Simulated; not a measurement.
## Geometry relaxation, with input and output: C$_{11}$O (part 3 of 3)

The same run, continued: C$_{11}$O (slab, 12 atoms in the cell); DFT PBEsol, scalar-relativistic, plane waves, PAW, no spin polarisation; cutoff 420 eV, 12×12×1 k-mesh, Gaussian smearing of 0.05 eV. The structure derives from an entry of the Crystallography Open Database. The input holds or restrains some coordinates. It belongs to a series of runs on one base structure; here: CO put at a hollow C-C site.

Geometry of the input (Å; fractional positions):
```
2.4988  0.0000  0.0000
-1.2494  2.1640  0.0000
0.0000  0.0000  28.9943
C  0.3333  0.6667  0.2932
C  0.6667  0.3333  0.3112
C  0.6667  0.3333  0.3649
C  0.3333  0.6667  0.3829
C  0.3333  0.6667  0.4367
C  0.6667  0.3333  0.4490
C  0.6667  0.3333  0.5535
C  0.3333  0.6667  0.5538
C  0.3333  0.6667  0.6876
C  0.6667  0.3333  0.6876
C  0.0000  0.0000  0.7090
O  0.0000  0.0000  0.7487
```

**Trajectory as extended XYZ, continued**
```
12
Lattice="2.4988 0.0000 0.0000 -1.2494 2.1640 0.0000 0.0000 0.0000 28.9943" Properties=species:S:1:pos:R:3:forces:R:3 step=5 energy=-3264.87570
C     0.0000    1.4427    8.5000    0.0000   0.0000   3.4935
C     1.2494    0.7213    9.0226    0.0000   0.0000  -4.4252
C     1.2494    0.7213   10.5804    0.0000   0.0000   1.3168
C     0.0000    1.4427   11.1030    0.0000   0.0000  -2.8790
C     0.0000    1.4427   12.6608    0.0000   0.0000   2.5314
C     1.2494    0.7213   13.0199    0.0000   0.0000  -0.0209
C     1.2494    0.7213   16.0299    0.0000   0.0000  -0.1262
C     0.0000    1.4427   16.0379    0.0000   0.0000  -0.0550
C     0.0000    1.4427   19.2906    0.0000   0.0000  -2.0818
C     1.2494    0.7213   19.2908    0.0000   0.0000  -2.0578
C     0.0000    0.0000   21.0689    0.0000   0.0000   8.2970
O     0.0000    0.0000   22.2507    0.0000   0.0000  -3.9932
12
Lattice="2.4988 0.0000 0.0000 -1.2494 2.1640 0.0000 0.0000 0.0000 28.9943" Properties=species:S:1:pos:R:3:forces:R:3 step=6 energy=-3265.86019
C     0.0000    1.4427    8.5000    0.0000   0.0000   3.4970
C     1.2494    0.7213    9.0226    0.0000   0.0000  -4.4299
C     1.2494    0.7213   10.5804    0.0000   0.0000   1.3153
C     0.0000    1.4427   11.1030    0.0000   0.0000  -2.8766
C     0.0000    1.4427   12.6608    0.0000   0.0000   2.5311
C     1.2494    0.7213   13.0197    0.0000   0.0000  -0.0261
C     1.2494    0.7213   16.0060    0.0000   0.0000  -0.1473
C     0.0000    1.4427   16.0170    0.0000   0.0000  -0.1454
C     0.0000    1.4427   19.1525    0.0000   0.0000  -0.8587
C     1.2494    0.7213   19.1533    0.0000   0.0000  -0.8333
C     0.0000    0.0000   21.2635    0.0000   0.0000  -3.1628
O     0.0000    0.0000   22.3607    0.0000   0.0000   5.1396
12
Lattice="2.4988 0.0000 0.0000 -1.2494 2.1640 0.0000 0.0000 0.0000 28.9943" Properties=species:S:1:pos:R:3:forces:R:3 step=7 energy=-3266.28642
C     0.0000    1.4427    8.5000    0.0000   0.0000   3.4786
C     1.2494    0.7213    9.0226    0.0000   0.0000  -4.4136
C     1.2494    0.7213   10.5804    0.0000   0.0000   1.2997
C     0.0000    1.4427   11.1030    0.0000   0.0000  -2.8451
C     0.0000    1.4427   12.6608    0.0000   0.0000   2.4662
C     1.2494    0.7213   13.0193    0.0000   0.0000  -0.0087
C     1.2494    0.7213   15.9012    0.0000   0.0000  -0.1954
C     0.0000    1.4427   15.9120    0.0000   0.0000  -0.0537
C     0.0000    1.4427   19.0563    0.0000   0.0000  -0.3306
C     1.2494    0.7213   19.0577    0.0000   0.0000  -0.3194
C     0.0000    0.0000   21.4100    0.0000   0.0000   2.1401
O     0.0000    0.0000   22.5552    0.0000   0.0000  -1.2163
12
Lattice="2.4988 0.0000 0.0000 -1.2494 2.1640 0.0000 0.0000 0.0000 28.9943" Properties=species:S:1:pos:R:3:forces:R:3 step=8 energy=-3266.44395
C     0.0000    1.4427    8.5000    0.0000   0.0000   3.4405
C     1.2494    0.7213    9.0226    0.0000   0.0000  -4.3801
C     1.2494    0.7213   10.5804    0.0000   0.0000   1.2680
C     0.0000    1.4427   11.1030    0.0000   0.0000  -2.7706
C     0.0000    1.4427   12.6608    0.0000   0.0000   2.2876
C     1.2494    0.7213   13.0185    0.0000   0.0000   0.0407
C     1.2494    0.7213   15.7229    0.0000   0.0000  -0.1822
C     0.0000    1.4427   15.7366    0.0000   0.0000   0.1766
C     0.0000    1.4427   19.0627    0.0000   0.0000  -0.1725
C     1.2494    0.7213   19.0646    0.0000   0.0000  -0.1849
C     0.0000    0.0000   21.6038    0.0000   0.0000   0.6630
O     0.0000    0.0000   22.7392    0.0000   0.0000  -0.1864
12
Lattice="2.4988 0.0000 0.0000 -1.2494 2.1640 0.0000 0.0000 0.0000 28.9943" Properties=species:S:1:pos:R:3:forces:R:3 step=9 energy=-3266.50609
C     0.0000    1.4427    8.5000    0.0000   0.0000   3.4434
C     1.2494    0.7213    9.0226    0.0000   0.0000  -4.3829
C     1.2494    0.7213   10.5804    0.0000   0.0000   1.2753
C     0.0000    1.4427   11.1030    0.0000   0.0000  -2.7503
C     0.0000    1.4427   12.6608    0.0000   0.0000   2.3049
C     1.2494    0.7213   13.0209    0.0000   0.0000   0.0139
C     1.2494    0.7213   15.7110    0.0000   0.0000   0.0596
C     0.0000    1.4427   15.7411    0.0000   0.0000  -0.0610
C     0.0000    1.4427   19.0993    0.0000   0.0000  -0.0689
C     1.2494    0.7213   19.1009    0.0000   0.0000  -0.0766
C     0.0000    0.0000   21.8038    0.0000   0.0000   0.2202
O     0.0000    0.0000   22.9370    0.0000   0.0000   0.0222
12
Lattice="2.4988 0.0000 0.0000 -1.2494 2.1640 0.0000 0.0000 0.0000 28.9943" Properties=species:S:1:pos:R:3:forces:R:3 step=10 energy=-3266.53639
C     0.0000    1.4427    8.5000    0.0000   0.0000   3.4493
C     1.2494    0.7213    9.0226    0.0000   0.0000  -4.3891
C     1.2494    0.7213   10.5804    0.0000   0.0000   1.2867
C     0.0000    1.4427   11.1030    0.0000   0.0000  -2.7415
C     0.0000    1.4427   12.6608    0.0000   0.0000   2.3465
C     1.2494    0.7213   13.0232    0.0000   0.0000  -0.0343
C     1.2494    0.7213   15.7207    0.0000   0.0000   0.1662
C     0.0000    1.4427   15.7566    0.0000   0.0000  -0.1621
C     0.0000    1.4427   19.1653    0.0000   0.0000  -0.0293
C     1.2494    0.7213   19.1665    0.0000   0.0000  -0.0351
C     0.0000    0.0000   22.0038    0.0000   0.0000   0.0520
O     0.0000    0.0000   23.1365    0.0000   0.0000   0.0906
12
Lattice="2.4988 0.0000 0.0000 -1.2494 2.1640 0.0000 0.0000 0.0000 28.9943" Properties=species:S:1:pos:R:3:forces:R:3 step=11 energy=-3266.55513
C     0.0000    1.4427    8.5000    0.0000   0.0000   3.4596
C     1.2494    0.7213    9.0226    0.0000   0.0000  -4.3991
C     1.2494    0.7213   10.5804    0.0000   0.0000   1.2979
C     0.0000    1.4427   11.1030    0.0000   0.0000  -2.7434
C     0.0000    1.4427   12.6608    0.0000   0.0000   2.3980
C     1.2494    0.7213   13.0249    0.0000   0.0000  -0.0835
C     1.2494    0.7213   15.7470    0.0000   0.0000   0.1688
C     0.0000    1.4427   15.7813    0.0000   0.0000  -0.1725
C     0.0000    1.4427   19.2124    0.0000   0.0000   0.0019
C     1.2494    0.7213   19.2132    0.0000   0.0000   0.0062
C     0.0000    0.0000   22.1980    0.0000   0.0000  -0.0718
O     0.0000    0.0000   23.3303    0.0000   0.0000   0.1379
12
Lattice="2.4988 0.0000 0.0000 -1.2494 2.1640 0.0000 0.0000 0.0000 28.9943" Properties=species:S:1:pos:R:3:forces:R:3 step=12 energy=-3266.56854
C     0.0000    1.4427    8.5000    0.0000   0.0000   3.4742
C     1.2494    0.7213    9.0226    0.0000   0.0000  -4.4105
C     1.2494    0.7213   10.5804    0.0000   0.0000   1.3008
C     0.0000    1.4427   11.1030    0.0000   0.0000  -2.8053
C     0.0000    1.4427   12.6608    0.0000   0.0000   2.4351
C     1.2494    0.7213   13.0215    0.0000   0.0000  -0.0454
C     1.2494    0.7213   15.8249    0.0000   0.0000   0.0449
C     0.0000    1.4427   15.8461    0.0000   0.0000  -0.0545
C     0.0000    1.4427   19.3328    0.0000   0.0000   0.0118
C     1.2494    0.7213   19.3335    0.0000   0.0000   0.0110
C     0.0000    0.0000   22.3971    0.0000   0.0000   0.0174
O     0.0000    0.0000   23.5303    0.0000   0.0000   0.0205
12
Lattice="2.4988 0.0000 0.0000 -1.2494 2.1640 0.0000 0.0000 0.0000 28.9943" Properties=species:S:1:pos:R:3:forces:R:3 step=13 energy=-3266.57701
C     0.0000    1.4427    8.5000    0.0000   0.0000   3.4845
C     1.2494    0.7213    9.0226    0.0000   0.0000  -4.4190
C     1.2494    0.7213   10.5804    0.0000   0.0000   1.3035
C     0.0000    1.4427   11.1030    0.0000   0.0000  -2.8557
C     0.0000    1.4427   12.6608    0.0000   0.0000   2.4650
C     1.2494    0.7213   13.0188    0.0000   0.0000  -0.0084
C     1.2494    0.7213   15.9001    0.0000   0.0000  -0.0007
C     0.0000    1.4427   15.9145    0.0000   0.0000  -0.0111
C     0.0000    1.4427   19.4811    0.0000   0.0000   0.0076
C     1.2494    0.7213   19.4815    0.0000   0.0000   0.0097
C     0.0000    0.0000   22.5915    0.0000   0.0000   0.0946
O     0.0000    0.0000   23.7255    0.0000   0.0000  -0.0701
12
Lattice="2.4988 0.0000 0.0000 -1.2494 2.1640 0.0000 0.0000 0.0000 28.9943" Properties=species:S:1:pos:R:3:forces:R:3 step=14 energy=-3266.58231
C     0.0000    1.4427    8.5000    0.0000   0.0000   3.4928
C     1.2494    0.7213    9.0226    0.0000   0.0000  -4.4268
C     1.2494    0.7213   10.5804    0.0000   0.0000   1.3073
C     0.0000    1.4427   11.1030    0.0000   0.0000  -2.8847
C     0.0000    1.4427   12.6608    0.0000   0.0000   2.4870
C     1.2494    0.7213   13.0176    0.0000   0.0000   0.0104
C     1.2494    0.7213   15.9552    0.0000   0.0000   0.0319
C     0.0000    1.4427   15.9690    0.0000   0.0000  -0.0392
C     0.0000    1.4427   19.6510    0.0000   0.0000   0.0013
C     1.2494    0.7213   19.6513    0.0000   0.0000   0.0011
C     0.0000    0.0000   22.7868    0.0000   0.0000  -0.0266
O     0.0000    0.0000   23.9199    0.0000   0.0000   0.0454
12
Lattice="2.4988 0.0000 0.0000 -1.2494 2.1640 0.0000 0.0000 0.0000 28.9943" Properties=species:S:1:pos:R:3:forces:R:3 step=15 energy=-3266.58409
C     0.0000    1.4427    8.5000    0.0000   0.0000   3.5007
C     1.2494    0.7213    9.0226    0.0000   0.0000  -4.4343
C     1.2494    0.7213   10.5804    0.0000   0.0000   1.3077
C     0.0000    1.4427   11.1030    0.0000   0.0000  -2.9298
C     0.0000    1.4427   12.6608    0.0000   0.0000   2.4958
C     1.2494    0.7213   13.0147    0.0000   0.0000   0.0604
C     1.2494    0.7213   16.0411    0.0000   0.0000  -0.0955
C     0.0000    1.4427   16.0445    0.0000   0.0000   0.0781
C     0.0000    1.4427   19.7750    0.0000   0.0000   0.0060
C     1.2494    0.7213   19.7753    0.0000   0.0000   0.0053
C     0.0000    0.0000   22.9787    0.0000   0.0000   0.0276
O     0.0000    0.0000   24.1123    0.0000   0.0000  -0.0221
12
Lattice="2.4988 0.0000 0.0000 -1.2494 2.1640 0.0000 0.0000 0.0000 28.9943" Properties=species:S:1:pos:R:3:forces:R:3 step=16 energy=-3266.58593
C     0.0000    1.4427    8.5000    0.0000   0.0000   3.4995
C     1.2494    0.7213    9.0226    0.0000   0.0000  -4.4340
C     1.2494    0.7213   10.5804    0.0000   0.0000   1.3130
C     0.0000    1.4427   11.1030    0.0000   0.0000  -2.9032
C     0.0000    1.4427   12.6608    0.0000   0.0000   2.5099
C     1.2494    0.7213   13.0173    0.0000   0.0000   0.0084
C     1.2494    0.7213   16.0063    0.0000   0.0000  -0.0383
C     0.0000    1.4427   16.0136    0.0000   0.0000   0.0410
C     0.0000    1.4427   19.9039    0.0000   0.0000  -0.0010
C     1.2494    0.7213   19.9040    0.0000   0.0000   0.0025
C     0.0000    0.0000   23.1314    0.0000   0.0000   0.0060
O     0.0000    0.0000   24.2648    0.0000   0.0000  -0.0038
12
Lattice="2.4988 0.0000 0.0000 -1.2494 2.1640 0.0000 0.0000 0.0000 28.9943" Properties=species:S:1:pos:R:3:forces:R:3 step=17 energy=-3266.58610
C     0.0000    1.4427    8.5000    0.0000   0.0000   3.5043
C     1.2494    0.7213    9.0226    0.0000   0.0000  -4.4401
C     1.2494    0.7213   10.5804    0.0000   0.0000   1.3201
C     0.0000    1.4427   11.1030    0.0000   0.0000  -2.9079
C     0.0000    1.4427   12.6608    0.0000   0.0000   2.5318
C     1.2494    0.7213   13.0180    0.0000   0.0000  -0.0053
C     1.2494    0.7213   16.0379    0.0000   0.0000   0.0417
C     0.0000    1.4427   16.0494    0.0000   0.0000  -0.0466
C     0.0000    1.4427   19.9790    0.0000   0.0000   0.0023
C     1.2494    0.7213   19.9792    0.0000   0.0000   0.0013
C     0.0000    0.0000   23.2336    0.0000   0.0000  -0.0051
O     0.0000    0.0000   24.3670    0.0000   0.0000   0.0036
12
Lattice="2.4988 0.0000 0.0000 -1.2494 2.1640 0.0000 0.0000 0.0000 28.9943" Properties=species:S:1:pos:R:3:forces:R:3 step=18 energy=-3266.58622
C     0.0000    1.4427    8.5000    0.0000   0.0000   3.5037
C     1.2494    0.7213    9.0226    0.0000   0.0000  -4.4393
C     1.2494    0.7213   10.5804    0.0000   0.0000   1.3190
C     0.0000    1.4427   11.1030    0.0000   0.0000  -2.9098
C     0.0000    1.4427   12.6608    0.0000   0.0000   2.5279
C     1.2494    0.7213   13.0177    0.0000   0.0000  -0.0004
C     1.2494    0.7213   16.0375    0.0000   0.0000  -0.0010
C     0.0000    1.4427   16.0462    0.0000   0.0000  -0.0008
C     0.0000    1.4427   20.0135    0.0000   0.0000   0.0009
C     1.2494    0.7213   20.0137    0.0000   0.0000  -0.0007
C     0.0000    0.0000   23.2544    0.0000   0.0000   0.0075
O     0.0000    0.0000   24.3879    0.0000   0.0000  -0.0071
```

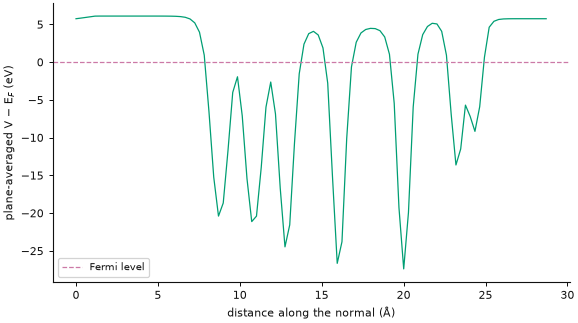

Fig. 1: Plane average of the electrostatic potential energy of an electron across the cell, from the Fermi level. The vacuum level lies 5.74 eV above the Fermi level on the upper side and 6.09 eV on the lower.

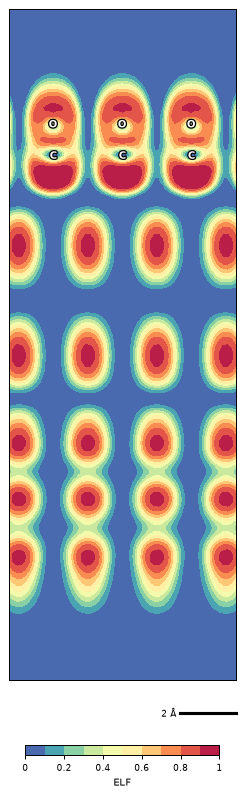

Fig. 2: ELF on the (100) plane of the calculation cell, a cut from vacuum to vacuum. C–O (1.13 Å): the ELF peaks at about 0.85 between the atoms (inside overlapping PAW spheres, so only a guide); a multiple bond by its length, whose ELF region spreads away from the axis. The plotted fields are those of the smooth pseudo-waves, so they aren't physical inside the PAW spheres.

**Results in brief**

```csv
quantity,value
outcome,converged under the restraints of the input
electrons treated,50
free energy,−3266.5862 eV
"work function, top face",5.74 eV
"work function, bottom face",6.09 eV
Fermi energy,2.592 eV
gap on the k-point mesh,none (metallic)
final volume,156.79 Å³
work function (upper face),5.74 eV
"largest force (length of the vector) at the end, held atoms and coordinates included",4.439 eV/Å
wall time,3 min (CPU time 5.9 min)
peak memory,0.46 GiB
```

**Notes**

Warnings of the run: the exchange-correlation potential is rough where the density is thin.

Hardware used: 2 threads of AMD EPYC 7R43 (Zen 3). The host was shared with other jobs. The program was a development build.
